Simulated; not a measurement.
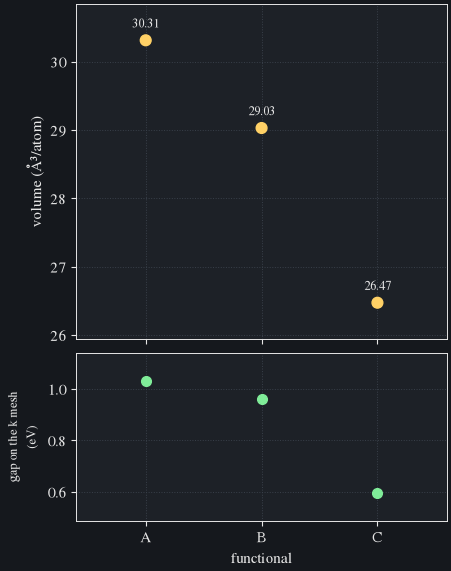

Plotted: volume by functional, with the gap on the k mesh below, for Cs₂InAgCl₆, space group Fm-3m (No. 225). The labels are replaced by letters. In alphabetical order the cases are: LDA; PBE; PBE+D3(BJ).

Cell as given: a = 7.403 Å, b = 7.403 Å, c = 7.403 Å, α = 60.00°, β = 60.00°, γ = 60.00°; 10 atoms.

How it was computed, with an electronic-structure code: volume and cell lengths of one structure relaxed by several density functionals; plane waves with PAW datasets, Γ-centred k mesh. All runs: no spin polarisation.

occupations Gaussian; smearing width 0.02 eV.

The space group named is that of the starting cell.

> Which letter stands for which functional?

A: PBE (30.3 Å³/atom); B: PBE+D3(BJ) (29.0 Å³/atom); C: LDA (26.5 Å³/atom).

Limits of the calculation: a crossing between the sampled k points may be missed.

Run times: 3 of the runs behind this (inputs of 10 atoms) needed 58 to 65 s of wall time each, on 2 threads of Arm Neoverse V1. The hosts were shared, and the program was a development build.
